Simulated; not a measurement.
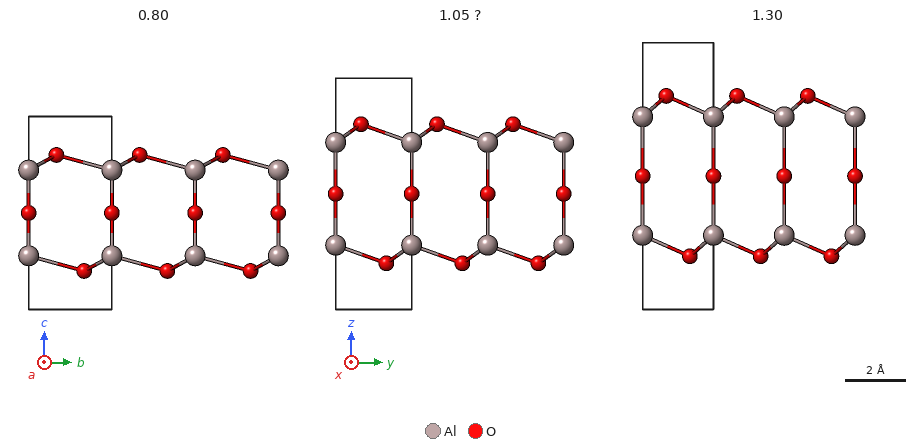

A crystal of Al$_{2}$O$_{3}$ (P-3m1): the ratio of the cell's length along z to its lengths across, counted as 1 for the reference, is changed at fixed volume (a c/a path), with the atoms kept at their fractional coordinates. x, y and z are the Cartesian axes of the input. The picture is a ball-and-stick view of the cell of the calculation, repeated 2 × 3 × 1 with one cell outlined, seen along the a axis.

Method: DFT LDA, scalar-relativistic, plane waves, PAW. Set-up: plane-wave cutoff 420 eV; k-point mesh 12 × 12 × 4; occupations gaussian; smearing width 0.05 eV; no spin polarisation. Energies (free energies at the smearing named) are counted from the cell as listed in its source, which wasn't relaxed.

```
axial ratio over its reference value  ΔE (meV/atom)
                                0.80            651
                                0.85            330
                                0.92             82
                                0.96             19
                                1.00              0
                                1.05              ?
                                1.10             95
                                1.20            324
                                1.30            624
```

Q: One row is withheld. What is its energy?

A: A straight line between the two neighbours gives 48 meV/atom. A cubic through the four nearest rows (0.96, 1.00, 1.10, 1.20) gives, with Lagrange weights, (−0.2790)(19) + (0.8437)(0) + (0.4821)(95) + (−0.0469)(324) = 25 meV/atom. The calculation gives 26 meV/atom, so the cubic is 1 meV/atom too low and the straight line 22 meV/atom too high, as the curve bends upwards here.

The whole profile:

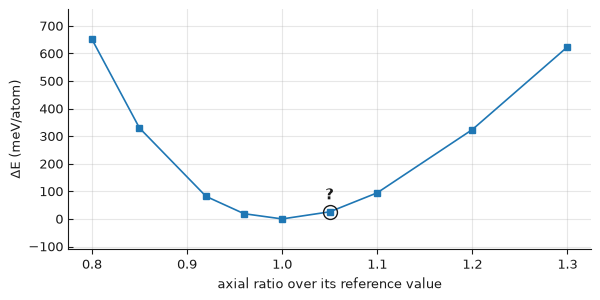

Run times: 9 of the runs behind this (LDA single point; inputs of 5 atoms) took 4.4 to 9.6 s of wall time each (median 5.9 s), on one thread of Intel Xeon at 2.5 GHz (Skylake/Cascade Lake). Launch command: `dft run input.yaml --threads 1 --pin off --max-ram 2560MiB --backend cpu --events-out ev --progress --plain --runs-dir out`. The hosts were shared, so the times are rough. The program was a development build.
